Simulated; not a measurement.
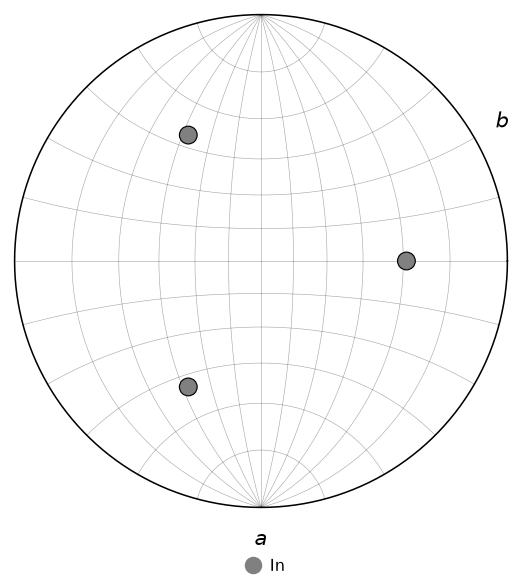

Crystal: InSe, the end point of a relaxation with DFT, PBE-D3(BJ), plane waves, PAW. Directions from one selenium atom at (1/3, 2/3, 0.590) to its bonded neighbours, in stereographic projection down c (filled: above the plane of the page or in it, open: below). Symmetry computed with spglib at a tolerance of 0.002 Å; standard conventional cell.

Neighbours are counted up to 3.20 Å for In.

```cif
data_structure
_symmetry_space_group_name_H-M 'P 1'
_symmetry_Int_Tables_number 1
_cell_length_a 4.0335
_cell_length_b 4.0335
_cell_length_c 16.7666
_cell_angle_alpha 90.000
_cell_angle_beta 90.000
_cell_angle_gamma 120.000
_cell_volume 236.23
loop_
_atom_site_label
_atom_site_type_symbol
_atom_site_fract_x
_atom_site_fract_y
_atom_site_fract_z
_atom_site_occupancy
In1 In 0.33333 0.66667 0.16667 1
In2 In 0.66667 0.33333 0.66667 1
In3 In 0.33333 0.66667 0.33333 1
In4 In 0.66667 0.33333 0.83333 1
Se1 Se 0.33333 0.66667 0.59000 1
Se2 Se 0.66667 0.33333 0.09000 1
Se3 Se 0.33333 0.66667 0.91000 1
Se4 Se 0.66667 0.33333 0.41000 1
```

How many neighbours are there, and at what angles?

3: 3 In at 2.66 Å. Angles between bonds: 99° (3×).

What is the site's symmetry in the crystal?

Point group 3m (C3v), order 6: one threefold axis, three mirror planes. In P6₃/mmc (No. 194) this is Wyckoff position 4f.

Run time: the PBE-D3(BJ) relaxation behind this (8 atoms in its input) needed 22 s (wall time) on 4 threads of Arm Neoverse V1, with a peak memory of 0.8 GiB. The command was `dft run input.yaml --threads 4 --pin off --max-ram 7372MiB --backend cpu --events-out ev --progress --plain --runs-dir out`. The host was shared, so the time is rough. The program was a development build.
